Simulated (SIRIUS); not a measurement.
# NbRh: 7 runs along one coordinate

System: NbRh (P4/mmm, 2 atoms in the cell).
Method: Kohn-Sham DFT of a periodic cell, PBEsol, dojo-sr-pbesol-0.4.1-standard, no spin polarisation (SIRIUS 7.12.0).

The 7 runs differ only in the geometry, by an even scaling of the cell at fixed fractional positions. The structure derives from an entry of the Crystallography Open Database.

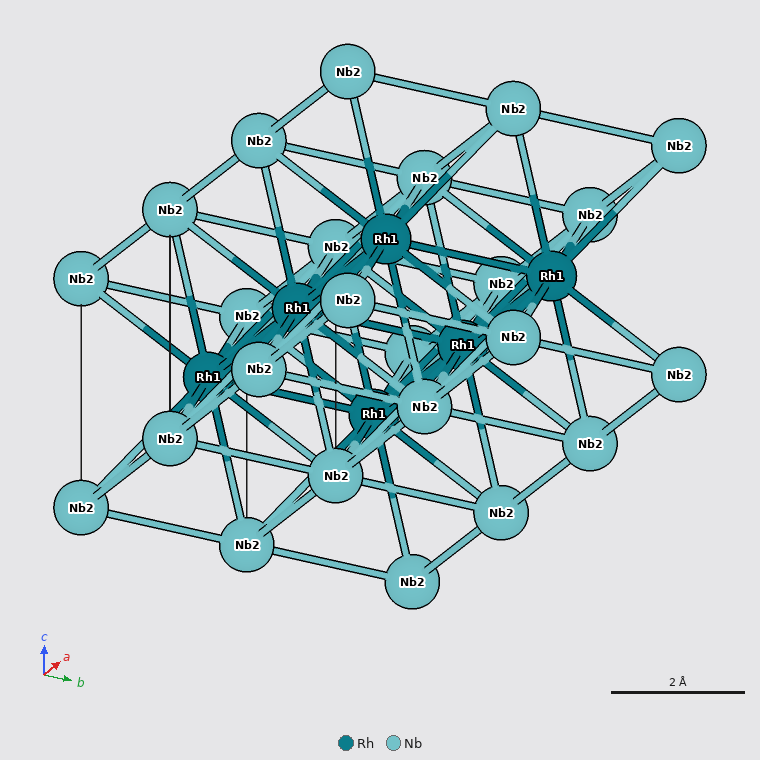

Figure 1. The structure of run 4 (ball-and-stick view of the cell of the calculation, repeated 3 × 2 × 1, seen at an oblique angle; atoms are numbered from 1 in the order of the input). An atom can appear more than once, as a periodic image.

## Input of run 4
```
{
  "control": {
    "processing_unit": "cpu",
    "verbosity": 2,
    "num_bands_to_print": 23,
    "print_forces": true,
    "print_stress": true
  },
  "parameters": {
    "electronic_structure_method": "pseudopotential",
    "xc_functionals": ["XC_GGA_X_PBE_SOL", "XC_GGA_C_PBE_SOL"],
    "gk_cutoff": 9.4,
    "pw_cutoff": 18.8,
    "ngridk": [9, 9, 7],
    "shiftk": [0, 0, 0],
    "smearing": "fermi_dirac",
    "smearing_width": 0.0018374661,
    "num_bands": 23,
    "num_mag_dims": 0,
    "num_dft_iter": 100,
    "energy_tol": 1e-08,
    "density_tol": 1e-06
  },
  "iterative_solver": {
    "type": "davidson",
    "min_tolerance": 1e-10
  },
  "mixer": {
    "type": "anderson",
    "beta": 0.7,
    "max_history": 8
  },
  "settings": {
    "tol_ne": 1e-10,
    "pseudo_grid_cutoff": 6.5
  },
  "unit_cell": {
    "lattice_vectors": [
      [5.370601646186, 0.0, 0.0],
      [0.0, 5.370601646186, 0.0],
      [0.0, 0.0, 7.1979668087]
    ],
    "atom_coordinate_units": "lattice",
    "atom_types": ["Rh", "Nb"],
    "atom_files": {
      "Nb": "Nb.json",
      "Rh": "Rh.json"
    },
    "atoms": {
      "Rh": [
        [0.5, 0.5, 0.5]
      ],
      "Nb": [
        [0.0, 0.0, 0.0]
      ]
    }
  }
}
```

Command:
```bash
upf_to_json Nb.upf
upf_to_json Rh.upf
OMP_NUM_THREADS=4 sirius.scf --input=sirius.json --output=out.json --task=0
```

Lattice vectors (Å) and fractional positions of run 4:
```
   2.842000    0.000000    0.000000
   0.000000    2.842000    0.000000
   0.000000    0.000000    3.809000
Rh  0.500000  0.500000  0.500000
Nb  0.000000  0.000000  0.000000
```

Run 3 differs from it as follows:
```diff
-      [5.370601646186, 0.0, 0.0],
-      [0.0, 5.370601646186, 0.0],
-      [0.0, 0.0, 7.1979668087]
+      [5.334556253817, 0.0, 0.0],
+      [0.0, 5.334556253817, 0.0],
+      [0.0, 0.0, 7.149656850951]
```

## Results, with one run withheld

```tsv
run	volume per atom (Å³)	free energy per atom, from the lowest run given (meV)	pressure (GPa)
1	14.460	41.94	16.19
2	14.767	16.89	9.89
3	15.075	?	?
4	15.383	0.00	−0.83
5	15.690	5.92	−5.37
6	15.998	20.11	−9.45
7	16.306	41.71	−13.09
```

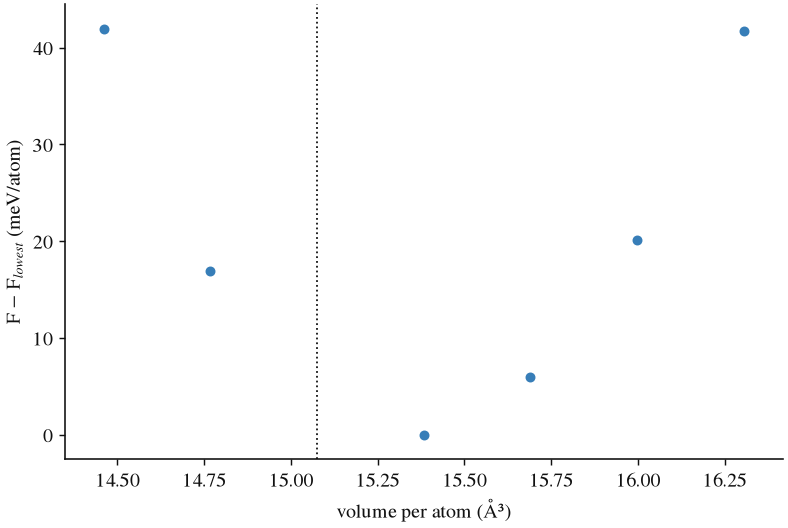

Figure 2. Free energy per atom of the runs given; the dotted line marks run 3.

Estimate the energy of run 3 from the others.

A cubic polynomial in V^(−2/3) (the Birch–Murnaghan form), fitted to the 6 runs given, misses them by under 0.01 meV per atom. With x = V^(−2/3) − 0.16148 Å⁻², it reads F = 0.17182 − 1083 x + 9.9506e+05 x² + 1.6311e+06 x³ (meV per atom). At run 3 it gives 3.28 meV per atom, and the run itself gives 3.30. The slope of the fit gives a pressure −dF/dV of 4.29 GPa there, and the run prints 4.24 GPa. The two needn't agree exactly: the fit is approximate, and the printed stress carries an error of its own. The fit has its minimum at 15.333 Å³ per atom, where V d²F/dV² gives 243 GPa. Cell shape and fractional positions are held, so this is the stiffness under even scaling; the relaxed bulk modulus wasn't computed.

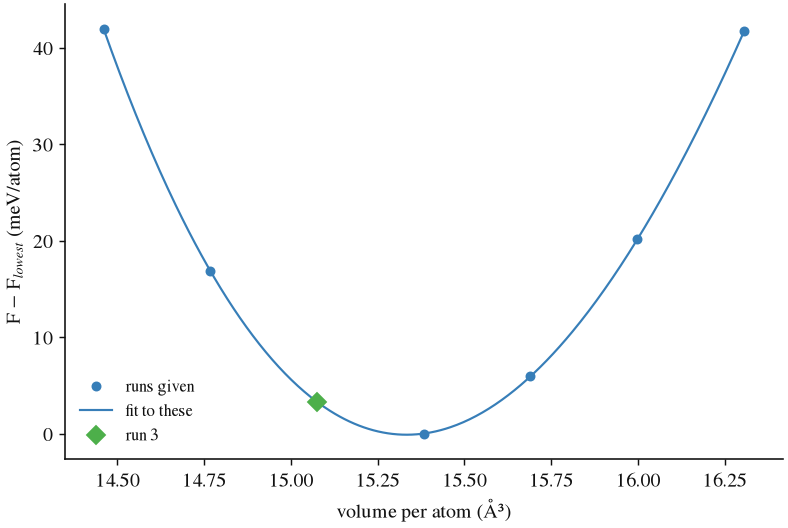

Figure 3. The fit and the withheld run.

## Some lines of the output (run 3)
```
[...]
[find] Efermi                         :       0.78144635
[find] Total energy                   :    -179.49860083 (Ha),    -358.99720166 (Ry)
[find] Free energy (E-TS)             :    -179.49903779 (Ha),    -358.99807558 (Ry)
[find] Efermi                         :       0.78144099
[find] Total energy                   :    -179.49860104 (Ha),    -358.99720208 (Ry)
[find] Free energy (E-TS)             :    -179.49903783 (Ha),    -358.99807565 (Ry)
[find] Efermi                         :       0.78142630
[find] Total energy                   :    -179.49860095 (Ha),    -358.99720191 (Ry)
[find] Free energy (E-TS)             :    -179.49903784 (Ha),    -358.99807568 (Ry)
[find] Efermi                         :       0.78142835
[find] Total energy                   :    -179.49860096 (Ha),    -358.99720192 (Ry)
[find] Efermi                         :       0.78142967
[find] Efermi                         :       0.78142991
[find] Efermi                         :       0.78143001
```

Cost: 7 timed runs behind this (PBEsol single point; inputs of 2 atoms) needed 17 to 22 s of wall time each (median 19 s), on 4 threads of Intel Xeon 6975P-C (Granite Rapids). The hosts were shared with other jobs, which can slow a run.
